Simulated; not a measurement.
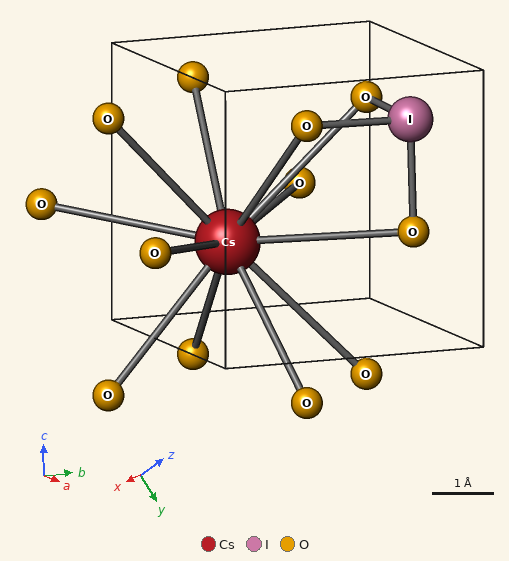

Energy scan for solid CsIO₃ (R3m), in which the ratio of the cell's length along z to its lengths across, counted as 1 for the reference, is changed at fixed volume (a c/a path), with the atoms kept at their fractional coordinates. x, y and z are the Cartesian axes of the input. The picture shows the reference cell. A ball-and-stick model of the cell of the calculation, seen slightly off an axis.

These are results of an electronic-structure code, DFT LDA, scalar-relativistic, plane waves, PAW, not measurements. Set-up: plane-wave cutoff 420 eV; k-point mesh 6 × 6 × 6; occupations gaussian; smearing width 0.05 eV; no spin polarisation. Energies (free energies at the smearing named) are counted from the cell as listed in its source, which wasn't relaxed.

```
Cs I O
1.0
     3.30255    1.90673    2.69567
    -3.30255    1.90673    2.69567
     0.00000   -3.81346    2.69567
Cs I O
1 1 3
Cartesian
  0.0000 0.0000 2.5223
  0.0000 0.0000 6.4963
  1.3643 -0.7877 5.4506
  0.0000 1.5753 5.4506
  -1.3643 -0.7877 5.4506
```

Predict the energy profile (the relative ratio: 0.85, 0.92, 0.96, 1.00, 1.05, 1.10, 1.20).

Answer.
```tsv
axial ratio over its reference value	E − E(ref) (meV/atom)
0.85	23.2
0.92	−8.2
0.96	−9.2
1.00	0.0
1.05	23.6
1.10	58.9
1.20	158.6
```

Of the computed points the lowest is at the relative ratio 0.96, −9.2 meV/atom. The end points stand at 23.2 meV/atom (0.85) and 158.6 meV/atom (1.20). The unrelaxed reference is under a pressure of −8.4 GPa. The distortion keeps the space group R3m. At the relative ratio 1.20 the cell of the drawing goes a 4.670 → 4.706 Å, b 4.670 → 4.706 Å, c 4.670 → 4.706 Å, α 90.0° → 82.7°, β 90.0° → 82.7°, γ 90.0° → 82.7°.

The computed profile:

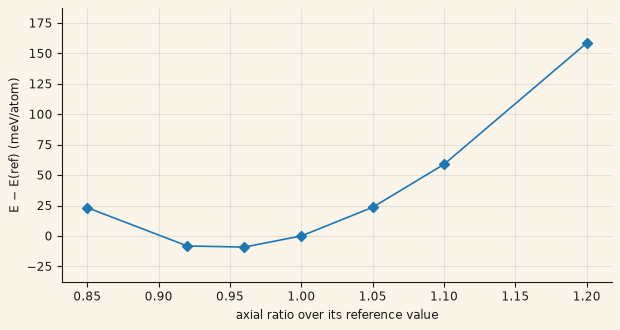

Run times: 7 of the runs behind this (LDA single point; inputs of 5 atoms) took 5 to 5.3 s of wall time each (median 5 s), on one thread (processor not recorded). The program was a development build.
